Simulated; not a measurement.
System: BaHCl, space group P4/nmm (No. 129).

Structure:
```
CELL_PARAMETERS angstrom
4.28701 0.00000 0.00000
0.00000 4.28701 0.00000
0.00000 0.00000 6.95697
ATOMIC_POSITIONS crystal
Ba 0.00000 0.50000 0.20954
Ba 0.50000 0.00000 0.79046
H 0.00000 0.00000 0.00000
H 0.50000 0.50000 0.00000
Cl 0.00000 0.50000 0.65826
Cl 0.50000 0.00000 0.34174
```

One of the inputs:
```
crystal:
  lattice:
    - [4.287013154, 0.0, 0.0]
    - [0.0, 4.287013154, 0.0]
    - [0.0, 0.0, 6.95697141]
  atoms:
    - { symbol: Ba, position: [0.0, 0.5, 0.2095357143] }
    - { symbol: Ba, position: [0.5, 0.0, 0.7904642857] }
    - { symbol: H, position: [0.0, 0.0, 0.0] }
    - { symbol: H, position: [0.5, 0.5, 0.0] }
    - { symbol: Cl, position: [0.0, 0.5, 0.6582631055] }
    - { symbol: Cl, position: [0.5, 0.0, 0.3417368945] }
basis:
  ecutwfc: 420
kpoints:
  mp_grid: { grid: [6, 6, 4] }
hamiltonian:
  xc: lda
scf:
  occupations: { method: gaussian, width: 0.02 }
output:
  forces: true
  stress: true
  eigenvalues: true
relax:
  adjacent_minimum: "off"
  f_tol: 0.005
  max_steps: 80
  cell: { stress_tol: 0.05 }
```

Launched with:
```bash
dft run input.yaml --threads 1 --pin off --max-ram 2560MiB --backend cpu --events-out ev --progress --plain --runs-dir out
```

Computed with an electronic-structure code: third-order Birch-Murnaghan fit to density functional energies at scaled volumes of the given relaxed cell, shape and atoms relaxed at each volume (as far as symmetry leaves them free); energies count from the fitted minimum; plane waves with PAW datasets, Γ-centred k mesh. Level: LDA, no spin polarisation.

wave cutoff 420 eV; k mesh 6×6×4; occupations Gaussian; smearing width 0.02 eV.

Describe the result: the energy above the minimum, pressure and gap on the k mesh against volume. The volume takes the values 20.031, 20.670, 21.310, 21.949, 22.588 Å³/atom.

A third-order Birch–Murnaghan fit gives V0 = 21.30 Å³/atom, B0 = 41.9 GPa and B′ = 4.1. The energy above the minimum is 11.0 meV/atom at volume 20.031 Å³/atom and 9.2 meV/atom at 22.588 Å³/atom; the lowest computed point is at volume 21.310 Å³/atom (0.0 meV/atom). The pressure falls from 2.93 GPa at volume 20.031 Å³/atom to −2.18 GPa at 22.588 Å³/atom, and changes sign near 21.31 Å³/atom. The gap on the k mesh stays open and runs from 2.444 eV at volume 20.031 Å³/atom to 2.953 eV at 22.588 Å³/atom.

```csv
volume (Å³/atom),energy above the minimum (meV/atom),pressure (GPa),gap on the k mesh (eV)
20.031,11.0,2.93,2.444
20.670,2.6,1.34,2.587
21.310,0.0,-0.01,2.718
21.949,2.4,-1.18,2.841
22.588,9.2,-2.18,2.953
```

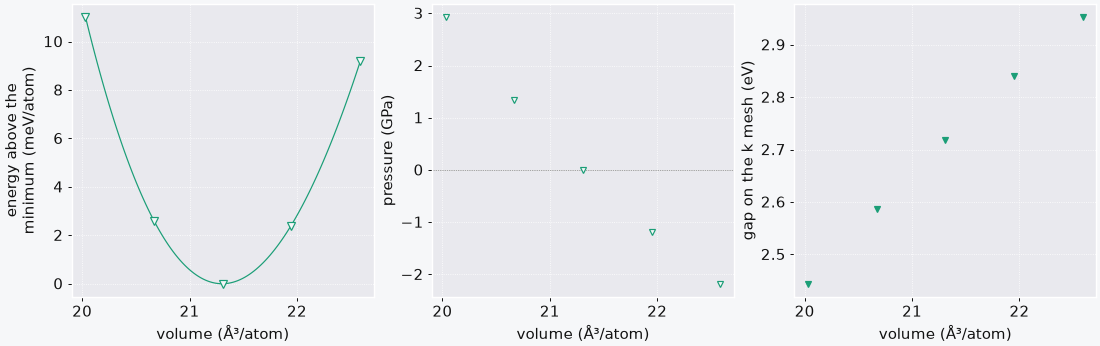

Wall time of the runs with 6 atoms in the input, where recorded: LDA cell relaxation, 14 s; LDA fixed-volume relaxation (4 runs), 26 to 31 s each. They ran on one thread of Arm Neoverse V1. Each time covers all that its run computed. The hosts were shared, so the times are rough. The program was a development build.
